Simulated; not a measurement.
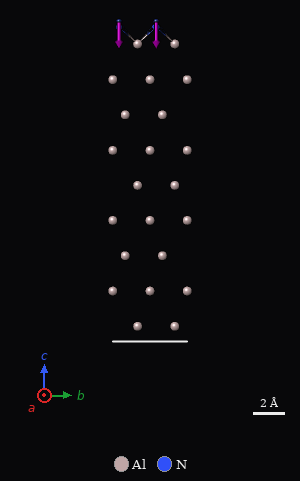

This is a constrained relaxation of a slab of composition Al9N (cut from the P6_3/mmc phase). The starting structure is drawn faded, the final one solid; purple arrows show the displacements, 5 times their true length.

A ball-and-stick model of the 2 × 2 repeat of the cell, outlined in the plane, without the vacuum, seen along the a axis.

Case: N over the place (1/4, 2/4) of the surface cell, its height relaxed. The slab is the (0 0 1) face of Al with N on it. 9 atoms are held fixed.

Level of theory: DFT PBEsol, scalar-relativistic, plane waves, PAW. Set-up: plane-wave cutoff 420 eV; k-point mesh 12 × 12 × 1; occupations gaussian; smearing width 0.1 eV; no spin polarisation; dipole correction; atoms relaxed in a fixed cell; force threshold 0.02 eV/Å; at most 25 steps.

Question: What did the optimiser do to the structure, and how much energy did it gain?

Answer: The largest move is that of the N atom, 0.38 Å along the normal (−c). Al stays in place. The lattice vectors keep their values. Among the contacts that change: Al–N 1.923 → 1.651 Å, Al–N 2.390 → 2.177 Å. Among the angles between lasting bonds that change: N–Al–N 81.5° → 94.6°, Al–N–Al 81.5° → 94.6°, Al–N–Al 72.8° → 81.3°. Over 4 accepted moves (5 points after the start) the energy falls by 0.655 eV per cell of the calculation. Largest force component left free by the constraints: 2.9 eV/Å at the start, 0.0016 eV/Å at the end. 1 step only repeated the SCF at the same geometry.

Limits of the set-up: the periodic images lie only 2.8 Å apart, so the values are limited by the cell's size.

The PBEsol relaxation behind this (10 atoms in its input) took 3 min of wall time on one thread of Intel Xeon at 2.7 GHz, with a peak memory of 0.6 GiB. Command: `dft run input.yaml --threads 1 --pin off --max-ram 2560MiB --backend cpu --events-out ev --progress --plain --runs-dir out`. The host was shared, so the time is rough. The program was a development build.
